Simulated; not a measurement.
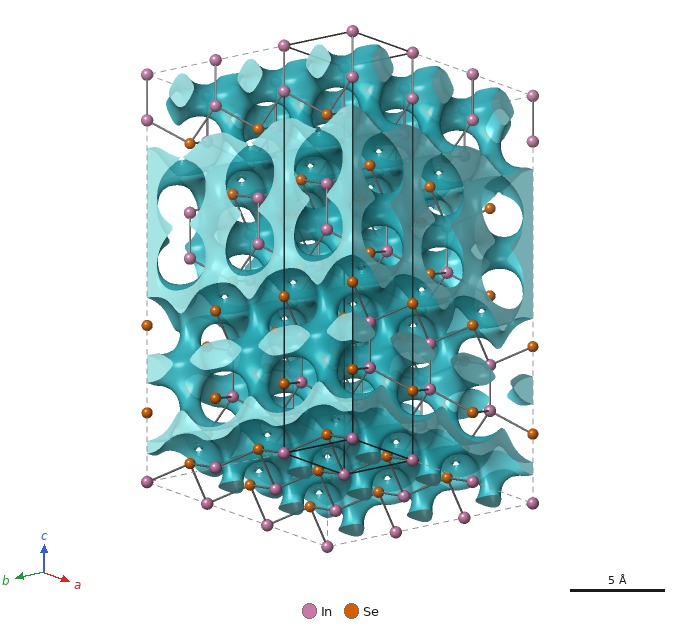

Crystal voids of InSe in space group R3m: the teal surface encloses the regions where the procrystal electron density, the sum of the densities of spherically averaged neutral Hartree-Fock atoms, is below 0.01 e/bohr³ (3×3×1 cells, view from a free direction). No self-consistent density enters. Pale faces close the region where the drawn box cuts it. From Rb on the atoms have core potentials, so only their outer electrons count. The usual level for crystal voids is 0.002 e/bohr³; this crystal has almost no region below it, so a higher level is used, which marks the interstitial space of lowest density.

The cell is taken from a calculation's input that goes back to an entry of the Crystallography Open Database (an earlier step may have relaxed or displaced it).

```
In Se
1.0
     4.00000    0.00000    0.00000
    -2.00000    3.46410    0.00000
     0.00000    0.00000   24.95001
In Se
6 6
Direct
  0.00000 0.00000 0.00000
  0.66667 0.33333 0.22113
  0.66667 0.33333 0.33333
  0.33333 0.66667 0.55447
  0.33333 0.66667 0.66667
  0.00000 0.00000 0.88780
  0.33333 0.66667 0.05117
  0.00000 0.00000 0.17000
  0.00000 0.00000 0.38450
  0.66667 0.33333 0.50333
  0.66667 0.33333 0.71783
  0.33333 0.66667 0.83667
```

Question: What share of the cell is void by this measure?

Answer: The voids take about 31 % of the cell (110 Å³ of 345.7 Å³) and are bounded by about 230 Å² of surface per cell.

Question: What shape does the empty space take in three dimensions?

Answer: Where they connect, they form a three-dimensional network.

Question: How low does the density fall, and where?

Answer: To about 0.0028 e/bohr³ near 0.00, 0.00, 0.77 (fractional), 2.7 Å from the nearest nucleus.

Question: At what density do the voids first join through the crystal?

Answer: At about 0.0055 e/bohr³, as a two-dimensional network in layers parallel to (001).

Time and hardware: the PBEsol single point behind this (4 atoms in its input) took 91 s of wall time on one thread (processor not recorded). The program was a development build.
